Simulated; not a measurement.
# ZnGa2S4: one candidate structure, part 2 of 2

Aim: relax ZnGa2S4 from this start, structure listed in a database for this formula (I-42m, No. 121), and see where it ends.

DFT PBE, scalar-relativistic, plane waves, PAW. The steps go on from the part before.

### 3 Full relaxation

Contents of input.yaml:

```yaml
crystal:
  lattice:
    - [-2.5973209657, 2.5973209657, 5.3857841633]
    - [2.5973209657, -2.5973209657, 5.3857841633]
    - [2.5973209657, 2.5973209657, -5.3857841633]
  atoms:
    - { symbol: Zn, position: [0.5, 0.5, 0.0] }
    - { symbol: Ga, position: [0.75, 0.25, 0.5] }
    - { symbol: Ga, position: [0.25, 0.75, 0.5] }
    - { symbol: S, position: [0.1163111, 0.1163111, 0.47802199] }
    - { symbol: S, position: [0.36171088, 0.8836889, 0.0] }
    - { symbol: S, position: [0.63828912, 0.63828912, 0.52197801] }
    - { symbol: S, position: [0.8836889, 0.36171088, 0.0] }
basis:
  ecutwfc: 420
kpoints:
  mp_grid: { grid: [8, 8, 8] }
hamiltonian:
  xc: pbe
scf:
  occupations: { method: gaussian, width: 0.02 }
output:
  forces: true
  stress: true
  eigenvalues: true
relax:
  adjacent_minimum: "off"
  f_tol: 0.01
  max_steps: 80
  cell: { stress_tol: 0.05 }
```

Run with:

```sh
> dft run input.yaml --threads 1 --pin off --max-ram 2560MiB --backend cpu --events-out ev --progress --plain --runs-dir out
```

The program printed:

```text
Warning: RAYON_NUM_THREADS=1 ignored (pool sized by the plan → 1); use --threads N
Engine: dft, x86_64-unknown-linux-gnu
Pseudopotentials: kind: paw
Pseudopotential: Zn, paw, valence charge 12, recommended cutoff 420 eV (normal), Zn.paw
Pseudopotential: Ga, paw, valence charge 13, recommended cutoff 420 eV (normal), Ga.paw
Pseudopotential: S, paw, valence charge 6, recommended cutoff 420 eV (normal), S.paw
Functional definition: PBE
  parameter kappa = 0.804
  parameter beta = 0.06672455060314922
  exchange = pbe_x(kappa = kappa, mu = beta*pi^2/3)
  correlation = pbe_c(beta = beta)
Crystal: 7 atoms, lattice volume = 145.332 Å³
Basis set: ecut = 420 eV, 2841 PW (Γ), exchange–correlation on 90×90×90 points (8 copies of the dense FFT grid, shifted against one another)
Bands: 38, of which v1, the nominal top of the filled ones, is band 31 counted from 1 (30 counted from 0)
Symmetry: 8 space group operations
Space group: I-42m (ITA 121), of the structure as read, at distance tolerance 5.3e-5 Å
k-points: 59 of 512 (time reversal used)
Non-local potential: Zn, projectors of the file, l = 0: 2, l = 1: 2, l = 2: 3, l = 3: 1
Non-local potential: Ga, projectors of the file, l = 0: 2, l = 1: 2, l = 2: 3, l = 3: 1
Non-local potential: S, projectors of the file, l = 0: 2, l = 1: 2, l = 2: 2
PAW form: soft (Blöchl's): semilocal exchange-correlation on the pseudo side does not see the compensation charge
PAW one-centre angular grid: Zn, 590 points (default); XC on 64 Gauss nodes
PAW one-centre angular grid: Ga, 590 points (default); XC on 64 Gauss nodes
PAW one-centre angular grid: S, 110 points (default); XC on 64 Gauss nodes
Initial density: superposition of atomic densities (neutral atoms: chi_scale 0, normalization atom), corrected by the library's trained network
Initial wavefunctions: pseudopotential atomic-orbital guess
Functional: x = pbe(κ = 0.804, μ = 0.2195149727645171), c = pbe(β = 0.06672455060314922)
SCF iter   1: F=—  HF=-14498.399712 eV  |F-HF|=—  |Δ(HF+E_count)|=         —  Δρ=6.78e-4  dr2=4.43e-4  ethr=1.77e-3  ⟨swp⟩=6.7  Hψ=9374  notcnv=0
preconditioner: auto → Resta (q_TF=auto, 2.367 Å⁻¹)  ε∞=4.5  [insulator: Δε(μ)=2.000 eV  Ē_g=12.967 eV  σ=0.020 eV  W_gap=1.00  n_scr=32 (ndim 8)  ℏωp=24.3 eV  f_vac=0.013  D(μ)=0.00/eV (n_scr^D=0)  ε∞_Penn≈4.5]
SCF iter   2: F=—  HF=-14498.400446 eV  |F-HF|=—  |Δ(HF+E_count)|=   7.34e-4  Δρ=4.11e-4  dr2=1.64e-4  ethr=7.14e-7  ⟨swp⟩=2.6  Hψ=4961  notcnv=0  defer=50
SCF iter   3: F=—  HF=-14498.400669 eV  |F-HF|=—  |Δ(HF+E_count)|=   2.24e-4  Δρ=1.84e-4  dr2=3.46e-5  ethr=2.64e-7  ⟨swp⟩=2.0  Hψ=3147  notcnv=0  defer=50
SCF iter   4: F=—  HF=-14498.400719 eV  |F-HF|=—  |Δ(HF+E_count)|=   4.99e-5  Δρ=5.88e-5  dr2=6.00e-6  ethr=5.59e-8  ⟨swp⟩=2.0  Hψ=3369  notcnv=0  defer=50
SCF iter   5: F=—  HF=-14498.400721 eV  |F-HF|=—  |Δ(HF+E_count)|=   2.10e-6  Δρ=2.59e-5  dr2=1.19e-6  ethr=9.68e-9  ⟨swp⟩=2.0  Hψ=3131  notcnv=0  defer=50
SCF iter   6: F=—  HF=-14498.400724 eV  |F-HF|=—  |Δ(HF+E_count)|=   2.46e-6  Δρ=1.42e-5  dr2=2.47e-7  ethr=1.92e-9  ⟨swp⟩=2.0  Hψ=3969  notcnv=0  defer=50
SCF iter   7: F=-14498.400724 eV  HF=-14498.400724 eV  |F-HF|=5.25e-8  |Δ(HF+E_count)|=   1.28e-7  Δρ=3.84e-6  dr2=2.86e-8  ethr=1.61e-10  ⟨swp⟩=8.0  Hψ=9646  notcnv=0
SCF 1 converged in 7 iterations: F = -14498.400724 eV  dr2 = 2.86e-8
relax step   1: F+E_penalty+E_count = -14498.40072377 eV  Δ(F+E_penalty+E_count) = +0.000e0 eV  max|allowed force component| = 1.595e-1 eV/Å  Δτ_max = 0.0000 Å  P = +2.473 GPa  Ω = 145.332 Å³  (7 SCF iters, dr2 threshold 1.00e-7 eV, accepted)
Crystal: 7 atoms, lattice volume = 149.284 Å³
Basis set: ecut = 420 eV, 2931 PW (Γ), exchange–correlation on 90×90×90 points (8 copies of the dense FFT grid, shifted against one another)
Initial density: handed on by an earlier stage of this run
Initial wavefunctions: those handed on with the density
iter 1 solved again at ethr=5.69e-6 eV; its pass at ethr=3.10e-3 eV (dr2=3.53e-3 eV) is discarded
SCF iter   1: F=—  HF=-14498.432977 eV  |F-HF|=—  |Δ(HF+E_count)|=         —  Δρ=1.32e-3  dr2=3.50e-3  ethr=5.69e-6  ⟨swp⟩=2.3  Hψ=11239  notcnv=0
preconditioner: auto → Resta (q_TF=auto, 2.357 Å⁻¹)  ε∞=4.5  [insulator: Δε(μ)=1.903 eV  Ē_g=12.858 eV  σ=0.020 eV  W_gap=1.00  n_scr=32 (ndim 8)  ℏωp=23.9 eV  f_vac=0.020  D(μ)=0.00/eV (n_scr^D=0)  ε∞_Penn≈4.5]
SCF iter   2: F=—  HF=-14498.432250 eV  |F-HF|=—  |Δ(HF+E_count)|=   7.26e-4  Δρ=6.88e-4  dr2=9.83e-4  ethr=5.64e-6  ⟨swp⟩=2.4  Hψ=3716  notcnv=0
SCF iter   3: F=—  HF=-14498.432180 eV  |F-HF|=—  |Δ(HF+E_count)|=   7.02e-5  Δρ=2.76e-4  dr2=1.04e-4  ethr=1.59e-6  ⟨swp⟩=2.0  Hψ=4068  notcnv=0
SCF iter   4: F=—  HF=-14498.432140 eV  |F-HF|=—  |Δ(HF+E_count)|=   3.98e-5  Δρ=1.13e-4  dr2=2.09e-5  ethr=1.67e-7  ⟨swp⟩=2.0  Hψ=4056  notcnv=0
SCF iter   5: F=—  HF=-14498.432157 eV  |F-HF|=—  |Δ(HF+E_count)|=   1.63e-5  Δρ=6.19e-5  dr2=3.59e-6  ethr=3.37e-8  ⟨swp⟩=2.0  Hψ=3272  notcnv=0
SCF iter   6: F=-14498.432158 eV  HF=-14498.432157 eV  |F-HF|=9.44e-7  |Δ(HF+E_count)|=   7.48e-7  Δρ=2.14e-5  dr2=4.86e-7  ethr=1.13e-9  ⟨swp⟩=7.0  Hψ=10132  notcnv=0
SCF 2 converged in 6 iterations: F = -14498.432158 eV  dr2 = 4.86e-7
relax step   2: F+E_penalty+E_count = -14498.43215835 eV  Δ(F+E_penalty+E_count) = -3.143e-2 eV  max|allowed force component| = 6.032e-2 eV/Å  Δτ_max = 0.0115 Å  P = +0.728 GPa  Ω = 149.284 Å³  energy of the carried Pulay correction = -9.932e-4 eV  (6 SCF iters, dr2 threshold 7.00e-7 eV, accepted)
Crystal: 7 atoms, lattice volume = 150.217 Å³
Basis set: ecut = 420 eV, 2939 PW (Γ), exchange–correlation on 90×90×90 points (8 copies of the dense FFT grid, shifted against one another)
iter 1 solved again at ethr=8.28e-7 eV; its pass at ethr=3.10e-3 eV (dr2=5.14e-4 eV) is discarded
SCF iter   1: F=—  HF=-14498.436643 eV  |F-HF|=—  |Δ(HF+E_count)|=         —  Δρ=5.85e-4  dr2=4.58e-4  ethr=8.28e-7  ⟨swp⟩=2.4  Hψ=11126  notcnv=0
preconditioner: auto → Resta (q_TF=auto, 2.354 Å⁻¹)  ε∞=4.5  [insulator: Δε(μ)=1.860 eV  Ē_g=12.824 eV  σ=0.020 eV  W_gap=1.00  n_scr=32 (ndim 8)  ℏωp=23.9 eV  f_vac=0.018  D(μ)=0.00/eV (n_scr^D=0)  ε∞_Penn≈4.5]
SCF iter   2: F=—  HF=-14498.436532 eV  |F-HF|=—  |Δ(HF+E_count)|=   1.12e-4  Δρ=3.02e-4  dr2=1.26e-4  ethr=7.39e-7  ⟨swp⟩=2.1  Hψ=3410  notcnv=0
SCF iter   3: F=—  HF=-14498.436537 eV  |F-HF|=—  |Δ(HF+E_count)|=   5.00e-6  Δρ=1.63e-4  dr2=2.47e-5  ethr=2.03e-7  ⟨swp⟩=2.0  Hψ=3244  notcnv=0
SCF iter   4: F=—  HF=-14498.436529 eV  |F-HF|=—  |Δ(HF+E_count)|=   7.56e-6  Δρ=4.81e-5  dr2=3.66e-6  ethr=3.98e-8  ⟨swp⟩=2.0  Hψ=3242  notcnv=0
SCF iter   5: F=-14498.436531 eV  HF=-14498.436531 eV  |F-HF|=5.15e-7  |Δ(HF+E_count)|=   1.41e-6  Δρ=1.57e-5  dr2=4.10e-7  ethr=1.13e-9  ⟨swp⟩=3.1  Hψ=9341  notcnv=0
SCF 3 converged in 5 iterations: F = -14498.436531 eV  dr2 = 4.10e-7
relax step   3: F+E_penalty+E_count = -14498.43653106 eV  Δ(F+E_penalty+E_count) = -4.373e-3 eV  max|allowed force component| = 1.166e-2 eV/Å  Δτ_max = 0.0098 Å  P = +0.054 GPa  Ω = 150.217 Å³  energy of the carried Pulay correction = -1.224e-3 eV  (5 SCF iters, dr2 threshold 7.00e-7 eV, accepted)
Crystal: 7 atoms, lattice volume = 150.303 Å³
iter 1 solved again at ethr=2.21e-8 eV; its pass at ethr=3.10e-3 eV (dr2=1.37e-5 eV) is discarded
SCF iter   1: F=—  HF=-14498.436615 eV  |F-HF|=—  |Δ(HF+E_count)|=         —  Δρ=1.18e-4  dr2=1.40e-5  ethr=2.21e-8  ⟨swp⟩=2.1  Hψ=10654  notcnv=0
preconditioner: auto → Resta (q_TF=auto, 2.354 Å⁻¹)  ε∞=4.5  [insulator: Δε(μ)=1.860 eV  Ē_g=12.821 eV  σ=0.020 eV  W_gap=1.00  n_scr=32 (ndim 8)  ℏωp=23.8 eV  f_vac=0.018  D(μ)=0.00/eV (n_scr^D=0)  ε∞_Penn≈4.5]
SCF iter   2: F=—  HF=-14498.436581 eV  |F-HF|=—  |Δ(HF+E_count)|=   3.38e-5  Δρ=5.94e-5  dr2=4.21e-6  ethr=2.21e-8  ⟨swp⟩=2.0  Hψ=2535  notcnv=0
SCF iter   3: F=—  HF=-14498.436602 eV  |F-HF|=—  |Δ(HF+E_count)|=   2.05e-5  Δρ=4.08e-5  dr2=1.43e-6  ethr=6.79e-9  ⟨swp⟩=2.0  Hψ=3243  notcnv=0
SCF iter   4: F=—  HF=-14498.436601 eV  |F-HF|=—  |Δ(HF+E_count)|=   6.54e-7  Δρ=6.90e-6  dr2=8.67e-8  ethr=2.31e-9  ⟨swp⟩=2.0  Hψ=3236  notcnv=0
SCF iter   5: F=—  HF=-14498.436601 eV  |F-HF|=—  |Δ(HF+E_count)|=   7.29e-8  Δρ=2.62e-6  dr2=1.32e-8  ethr=1.40e-10  ⟨swp⟩=2.2  Hψ=3664  notcnv=0
SCF iter   6: F=-14498.436601 eV  HF=-14498.436601 eV  |F-HF|=3.68e-9  |Δ(HF+E_count)|=   1.50e-8  Δρ=1.30e-6  dr2=1.79e-9  ethr=1.86e-11  ⟨swp⟩=4.0  Hψ=7965  notcnv=0
SCF 4 converged in 6 iterations: F = -14498.436601 eV  dr2 = 1.79e-9
relax step   4: F+E_penalty+E_count = -14498.43660127 eV  Δ(F+E_penalty+E_count) = -7.021e-5 eV  max|allowed force component| = 1.537e-3 eV/Å  Δτ_max = 0.0020 Å  P = -0.003 GPa  Ω = 150.303 Å³  energy of the carried Pulay correction = -1.245e-3 eV  (6 SCF iters, dr2 threshold 1.15e-8 eV, accepted)
Initial wavefunctions: pseudopotential atomic-orbital guess (no wavefunctions were taken with the density)
iter 1 solved again at ethr=2.88e-7 eV; its pass at ethr=3.10e-3 eV (dr2=1.78e-4 eV) is discarded
SCF iter   1: F=—  HF=-14498.432131 eV  |F-HF|=—  |Δ(HF+E_count)|=         —  Δρ=3.94e-4  dr2=6.02e-6  ethr=2.88e-7  ⟨swp⟩=3.2  Hψ=15743  notcnv=0
preconditioner: auto → Resta (q_TF=auto, 2.354 Å⁻¹)  ε∞=4.5  [insulator: Δε(μ)=1.861 eV  Ē_g=12.821 eV  σ=0.020 eV  W_gap=1.00  n_scr=32 (ndim 8)  ℏωp=23.8 eV  f_vac=0.018  D(μ)=0.00/eV (n_scr^D=0)  ε∞_Penn≈4.5]
SCF iter   2: F=—  HF=-14498.436354 eV  |F-HF|=—  |Δ(HF+E_count)|=   4.22e-3  Δρ=2.03e-4  dr2=2.69e-6  ethr=9.71e-9  ⟨swp⟩=2.0  Hψ=3912  notcnv=0
SCF iter   3: F=—  HF=-14498.437764 eV  |F-HF|=—  |Δ(HF+E_count)|=   1.41e-3  Δρ=4.65e-5  dr2=3.17e-7  ethr=4.34e-9  ⟨swp⟩=2.0  Hψ=3420  notcnv=0
SCF iter   4: F=—  HF=-14498.437830 eV  |F-HF|=—  |Δ(HF+E_count)|=   6.68e-5  Δρ=5.09e-6  dr2=1.95e-8  ethr=5.11e-10  ⟨swp⟩=2.0  Hψ=3907  notcnv=0
SCF iter   5: F=—  HF=-14498.437831 eV  |F-HF|=—  |Δ(HF+E_count)|=   2.71e-7  Δρ=1.83e-6  dr2=3.75e-9  ethr=3.15e-11  ⟨swp⟩=2.0  Hψ=3981  notcnv=0
SCF iter   6: F=—  HF=-14498.437831 eV  |F-HF|=—  |Δ(HF+E_count)|=   1.70e-8  Δρ=1.18e-6  dr2=1.29e-9  ethr=6.05e-12  ⟨swp⟩=2.0  Hψ=3929  notcnv=0
SCF iter   7: F=—  HF=-14498.437831 eV  |F-HF|=—  |Δ(HF+E_count)|=   1.24e-8  Δρ=8.06e-7  dr2=4.05e-10  ethr=2.08e-12  ⟨swp⟩=2.0  Hψ=3926  notcnv=0
SCF iter   8: F=-14498.437831 eV  HF=-14498.437831 eV  |F-HF|=4.37e-11  |Δ(HF+E_count)|=   1.84e-8  Δρ=1.13e-7  dr2=2.33e-11  ethr=1.00e-12  ⟨swp⟩=3.0  Hψ=8415  notcnv=0
SCF 5 converged in 8 iterations: F = -14498.437831 eV  dr2 = 2.33e-11
relax step   5: F+E_penalty+E_count = -14498.43783068 eV  Δ(F+E_penalty+E_count) = -1.229e-3 eV  max|allowed force component| = 1.494e-3 eV/Å  Δτ_max = 0.0000 Å  P = -0.004 GPa  Ω = 150.303 Å³  stress off target by 6.25e-3 GPa  SCF on the basis re-selected at this cell (its energy is not comparable with the rows above)  (8 SCF iters)
basis re-selected at this cell: Δ(F+E_penalty+E_count) = -1.229e-3 eV, ΔP = -0.001 GPa vs the last step (what re-selecting the basis moved, of the pressure what is left beyond the Pulay correction that the steps carried, after the strain that the cell walked since its last selection, with what the two solves' SCF thresholds leave and, on support functions, any second-order correction that the steps lacked; it is no measure of the basis error at this ecutwfc). This SCF's stress stands 6.25e-3 GPa from its target on what of the cell is left free (relax.cell.stress_tol is 5.00e-2 GPa) and its largest allowed force component is 1.49e-3 eV/Å (relax.f_tol is 1.00e-2 eV/Å): within both
SCF converged after 8 iterations
Free energy (F): -14498.437831 eV
Harris-Foulkes:  -14498.437831 eV  (|F-HF|=4.37e-11)
Internal energy: -14498.437831 eV  (E = F + TS)
E sigma→0 (E₀):  -14498.437831 eV
Fermi energy:    6.068696 eV
--- Per-component energies (eV) ---
  E_band       = -185.500503
  E_kinetic    = 786.770444
  E_local      = -7098.729295  (includes V_loc(G=0)·N_el)
  E_nonlocal   = 1582.526291
  E_hartree    = 3153.836482
  E_xc         = -661.148120
  E_vxc        = -514.337991  (∫ρ·V_xc dr)
  E_paw        = -8212.827531  (= ΣΔE_a)
  E_vpaw       = -1249.402540  (= ΣTr[D̂ρ^β])
  E_aug_tail   = -0.000611  (compensation charges beyond the density's cutoff)
  E_ewald      = -4048.865491
  E_smearing   = -0.000000  (= −TS)
  E_closure    = 0.000000  (closes the sum)
  Σ components = -14498.437831   (vs F -14498.437831, Δ=0.00e0)
--- Forces (eV/Å), atoms counted from 1 ---
  atom   1  Zn     0.00000000     0.00000000    -0.00000000
  atom   2  Ga    -0.00000000    -0.00000000     0.00000000
  atom   3  Ga    -0.00000000    -0.00000000     0.00000000
  atom   4  S      0.00015698     0.00015698     0.00149410
  atom   5  S     -0.00015698     0.00015698    -0.00149410
  atom   6  S     -0.00015698    -0.00015698     0.00149410
  atom   7  S      0.00015698    -0.00015698    -0.00149410
  max |Σ_I F_I| component: 1.27e-16 eV/Å
--- Stress (GPa, compression-positive) ---
       -0.006251      -0.000000      -0.000000
       -0.000000      -0.006251       0.000000
       -0.000000       0.000000       0.000344
  P = ⅓ Tr σ = -0.0041 GPa (-0.041 kbar)
--- Band table (eV; the first three rows and the last of 59) ---
  k-point 0: bands = ["-9.3186", "-9.3085", "-9.3085", "-9.1365", "-9.1365", "-9.0843", "-9.0736", "-9.0645", "-9.0543", "-9.0242", "-8.1655", "-6.3432", "-6.2012", "-6.2012", "-1.2681", "-0.8667", "-0.8243", "-0.8194", "-0.7424", "-0.7424", "-0.2700", "1.5116", "2.3147", "2.3419", "2.3419", "2.6985", "2.9333", "2.9333", "4.8960", "5.1386", "5.1386", "6.9986", "8.2230", "9.3076", "9.6805", "10.3783", "10.3783", "11.2959"]
  k-point 1: bands = ["-9.3155", "-9.3117", "-9.2971", "-9.1600", "-9.1360", "-9.0827", "-9.0819", "-9.0612", "-9.0559", "-9.0267", "-8.0438", "-6.3362", "-6.3277", "-6.2474", "-1.1712", "-0.8835", "-0.8178", "-0.8084", "-0.7409", "-0.7158", "-0.2221", "1.4663", "1.7035", "2.2460", "2.6547", "2.7887", "3.0443", "3.2952", "4.4885", "4.7109", "5.1268", "7.5359", "8.7248", "9.4674", "9.6477", "10.3806", "10.5627", "11.0402"]
  k-point 2: bands = ["-9.3196", "-9.3123", "-9.2686", "-9.2013", "-9.1349", "-9.1055", "-9.0760", "-9.0591", "-9.0531", "-9.0329", "-7.7205", "-6.6240", "-6.3642", "-6.3102", "-1.1201", "-0.9635", "-0.8133", "-0.7868", "-0.7108", "-0.6688", "-0.1702", "1.0459", "1.6527", "1.9003", "3.0211", "3.0834", "3.3694", "3.8024", "3.9306", "4.1713", "5.0786", "8.0871", "8.9355", "9.4189", "10.3771", "10.4046", "10.8177", "11.2321"]
  k-point 58: bands = ["-9.3367", "-9.3053", "-9.3053", "-9.1369", "-9.1369", "-9.0821", "-9.0735", "-9.0650", "-9.0558", "-9.0241", "-7.7813", "-6.9302", "-6.2207", "-6.2207", "-1.6232", "-1.1031", "-0.7943", "-0.7943", "-0.6934", "-0.5159", "0.9459", "1.5687", "1.9400", "2.7982", "2.7982", "3.1690", "3.2529", "3.2529", "3.6700", "4.5145", "4.5145", "7.9068", "8.3835", "8.3835", "8.4747", "8.6705", "9.2553", "10.8041"]
--- Relaxed structure (4 steps of the walk, 4 accepted, 1 SCFs on fresh bases) ---
  F+E_penalty+E_count = -14498.43783068 eV   max|allowed force component| = 1.494e-3 eV/Å   (the final SCF, on the basis selected at the relaxed cell)
  cell:  # Å, volume = 150.3032 Å³
    - [-2.623387247424381, 2.623387247424381, 5.459885551496243]
    - [2.623387247424381, -2.623387247424381, 5.459885551496243]
    - [2.623387247424381, 2.623387247424381, -5.459885551496243]
  atoms:
    - { symbol: Zn, position: [0.5, 0.5, -9.541278983149104e-20] }
    - { symbol: Ga, position: [0.75, 0.25, 0.49999999999999994] }
    - { symbol: Ga, position: [0.25, 0.75, 0.49999999999999994] }
    - { symbol: S, position: [0.11612696153173896, 0.11612696153173896, 0.4779042227399644] }
    - { symbol: S, position: [0.3617772612082255, 0.8838730384682609, 0.0] }
    - { symbol: S, position: [0.6382227387917745, 0.6382227387917745, 0.5220957772600354] }
    - { symbol: S, position: [0.8838730384682609, 0.3617772612082255, 0.0] }
```

Run time: 97 s. Hardware: 1 thread of Intel Xeon Platinum 8488C (Sapphire Rapids), shared host; peak memory 0.64 GiB.

Relaxation path:

```csv
step,energy from step 1 (eV/cell),largest force component (eV/Å),pressure (GPa),volume (Å³)
1,0.0000,0.1595,2.47,145.33
2,-0.0314,0.0603,0.73,149.28
3,-0.0358,0.0117,0.05,150.22
4,-0.0359,0.0015,0.00,150.30
5,-0.0371,0.0015,0.00,150.30
```

Step 1 is the start. Step 5 repeats the geometry before it on a plane-wave basis chosen anew for that cell, so its energy need not be comparable with the rows above.

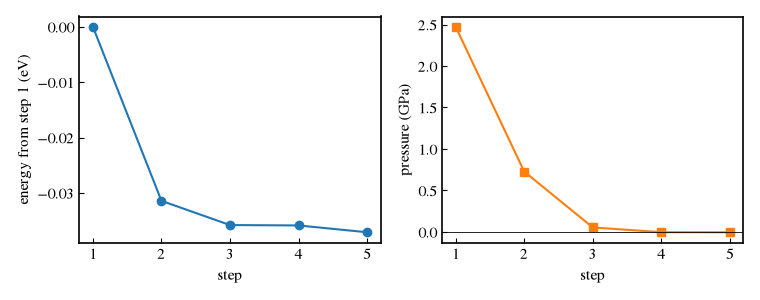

Energy and pressure along the relaxation.

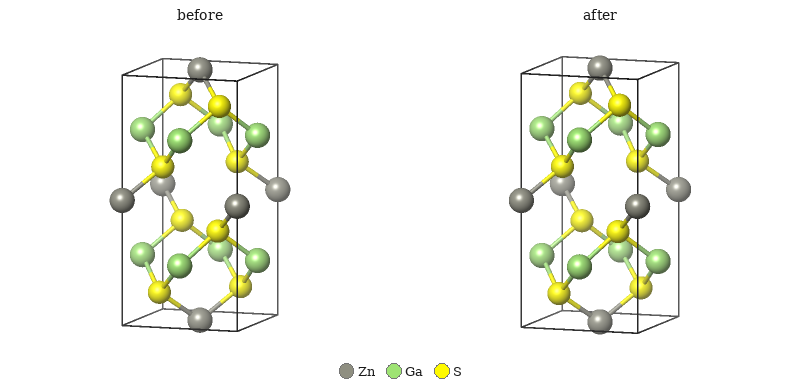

The structure before (left) and after (right) the relaxation, drawn at the same scale.

Lengths and angles in the start's conventional setting:

|  | before | after | change |
| --- | --- | --- | --- |
| a (Å) | 5.195 | 5.247 | +1.0 % |
| b (Å) | 5.195 | 5.247 | +1.0 % |
| c (Å) | 10.772 | 10.920 | +1.4 % |
| volume (Å³/atom) | 20.76 | 21.47 | +3.4 % |
| shortest distance (Å) | 2.293 | 2.319 | +1.1 % |
| space group (0.01 Å) | I-42m | I-42m | same |

The run keeps the 8 symmetry operations of the start, so it could not have lowered the symmetry.

### 4 Results

This closing draws on all 2 parts. Changes of volume or cell count from the first structure of part 1.

Formation energies count from the elements, computed with the same settings in runs not shown here.

```
                          quantity                                                                       value
               cell (conventional)  a = 5.247 Å, b = 5.247 Å, c = 10.920 Å, α = 90.00°, β = 90.00°, γ = 90.00°
                       space group                                                             I-42m (No. 121)
                            volume                                                               21.47 Å³/atom
                   gap on the mesh                                                                     1.86 eV
formation energy from the elements                                                              -0.733 eV/atom
```

The space group stayed I-42m, and from the first guess the volume went from 20.76 to 21.47 Å³/atom. With -0.73 eV/atom it lies under the elements, which doesn't yet make it stable against other compounds of them.

The gaps are Kohn-Sham values of a semilocal functional, not quasiparticle or optical gaps. Such gaps usually fall short of the measured ones.
